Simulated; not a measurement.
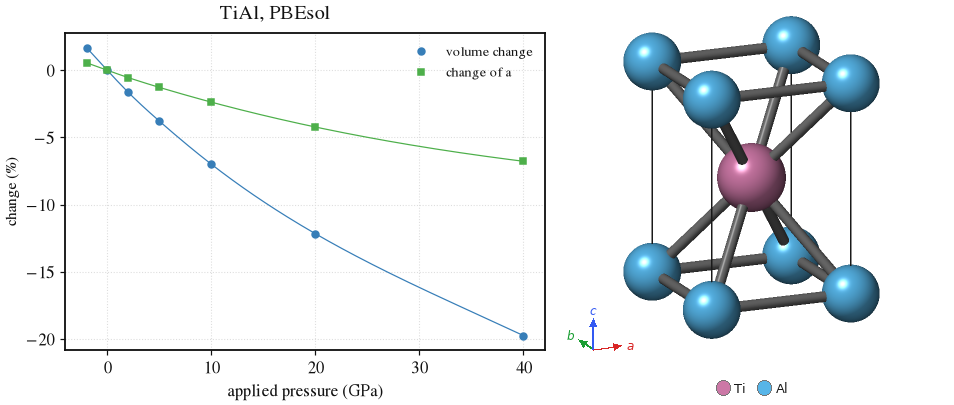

The picture above shows the volume change and change of a against applied pressure for TiAl, space group P4/mmm (No. 123). The conventional cell is drawn beside the plot.

Cell as given: a = 2.795 Å, b = 2.795 Å, c = 4.041 Å, α = 90.00°, β = 90.00°, γ = 90.00°; 2 atoms.

Calculation: volume, enthalpy and cell of a crystal along a series of hydrostatic pressures at zero temperature, keeping its symmetry; changes are against the given cell; the k mesh follows the cell and the gap; plane waves with PAW datasets, Γ-centred k mesh. Level: PBEsol, no spin polarisation.

```
                        setting     value
                    wave cutoff    420 eV
                    occupations  Gaussian
        k mesh at zero pressure  14×14×10
smearing width at zero pressure    0.1 eV
```

The change of b equals the change of a.

**Read off the course of the volume change.**

It falls from 1.69 % at applied pressure −2 GPa to −19.74 % at 40 GPa.

**Read off the course of the change of a.**

It falls from 0.56 % at applied pressure −2 GPa to −6.77 % at 40 GPa.

**Is there a gap?**

No, the levels on the k mesh show a metal at every point.

Run times: 7 timed runs behind this (inputs of 2 atoms) took 7.6 to 20 s of wall time each (median 10 s), on one thread of Intel Xeon 6975P-C (Granite Rapids) or Intel Xeon Platinum 8375C (Ice Lake). Among them: PBEsol cell relaxation, 20 s. The hosts were shared, so the times are rough. The program was a development build.
